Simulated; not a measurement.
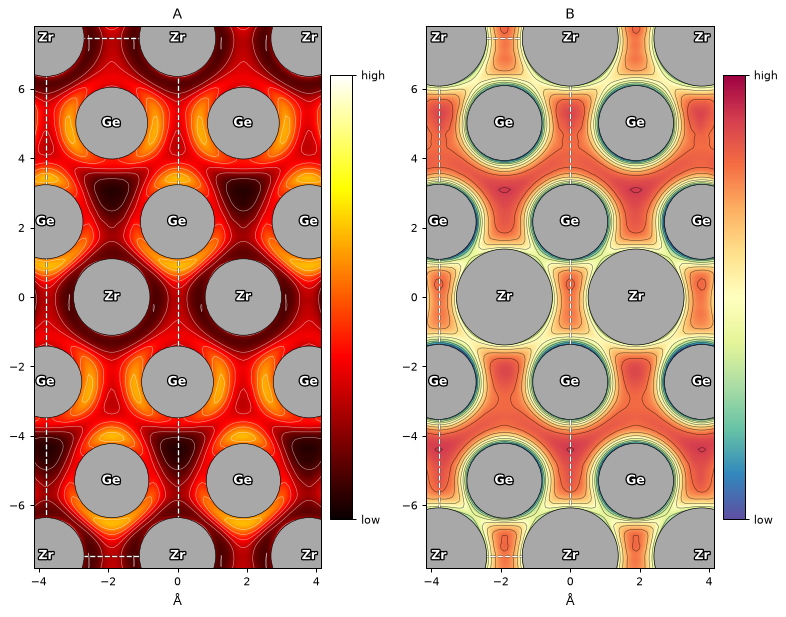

ZrGe2: 2 fields on the (001) plane of the conventional cell, with unlabelled colour scales. Grey discs cover the atomic cores.

Space group Cmcm.

Computed with DFT PBEsol, scalar-relativistic, plane waves, PAW.

The panels show electron localisation function and electrostatic potential energy of an electron in some order. Assign them.

Answer. Panel A: electron localisation function. Panel B: electrostatic potential energy of an electron (low next to the atoms, rising into the space between them). From the grid: Zr–Ge (2.88 Å): the ELF peaks at about 0.55 in the valence shell of Ge, 1.2 Å from its nucleus, and is about 0.35 at the midpoint.

Cost: a run of the PBEsol single point behind this needed 1.8 min (wall time) on one thread of Intel Xeon 6975P-C (Granite Rapids). Shared host; development build.
